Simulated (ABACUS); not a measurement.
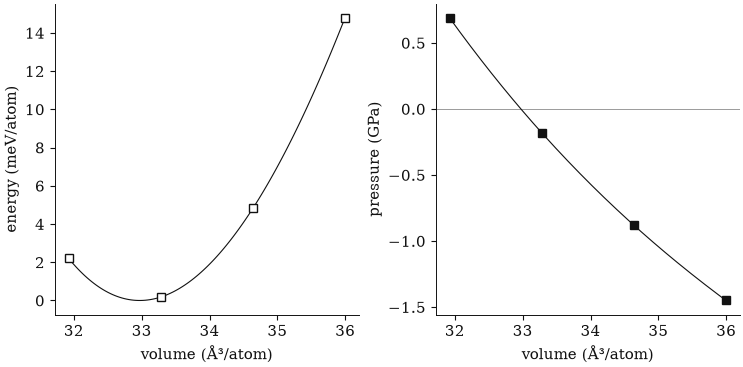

The figure shows the energy and pressure against volume for K₂S, space group Fm-3m (No. 225).

The given structure:
```cif
data_structure
_symmetry_space_group_name_H-M 'P 1'
_symmetry_Int_Tables_number 1
_cell_length_a 5.2424
_cell_length_b 5.2424
_cell_length_c 5.2424
_cell_angle_alpha 60.000
_cell_angle_beta 60.000
_cell_angle_gamma 60.000
_cell_volume 101.88
loop_
_atom_site_label
_atom_site_type_symbol
_atom_site_fract_x
_atom_site_fract_y
_atom_site_fract_z
_atom_site_occupancy
K1 K 0.25000 0.25000 0.25000 1
K2 K 0.75000 0.75000 0.75000 1
S1 S 0.00000 0.00000 0.00000 1
```

How it was computed, with ABACUS 3.10.1: DFT in plane waves or numerical atomic orbitals with pseudopotentials, no spin polarisation; energies at scaled volumes of the given cell, shape and fractions fixed, counted from the fit's minimum, third-order Birch-Murnaghan fit. Level: PBEsol.

k mesh 5×5×5; occupations Fermi–Dirac; smearing width 0.05 eV; potentials SPMS ONCV 1.0 PBE; wave cutoff 1007 eV; density cutoff 4027 eV; program settings basis pw.

Q: What equilibrium volume and bulk modulus follow from the curve?

A: A third-order Birch–Murnaghan fit gives V0 = 32.97 Å³/atom, B0 = 20 GPa and B′ = 4.4.

Q: Read off the course of the pressure.

A: It falls from 0.69 GPa at volume 31.92 Å³/atom to −1.45 GPa at 36.00 Å³/atom, and changes sign near 33.0 Å³/atom.

Cost: 4 of the runs behind this (PBEsol equation of state; inputs of 3 atoms) took 6.8 to 8.8 s of wall time each, on 4 MPI ranks of Intel Xeon 6975P-C (Granite Rapids). The hosts were shared with other jobs.
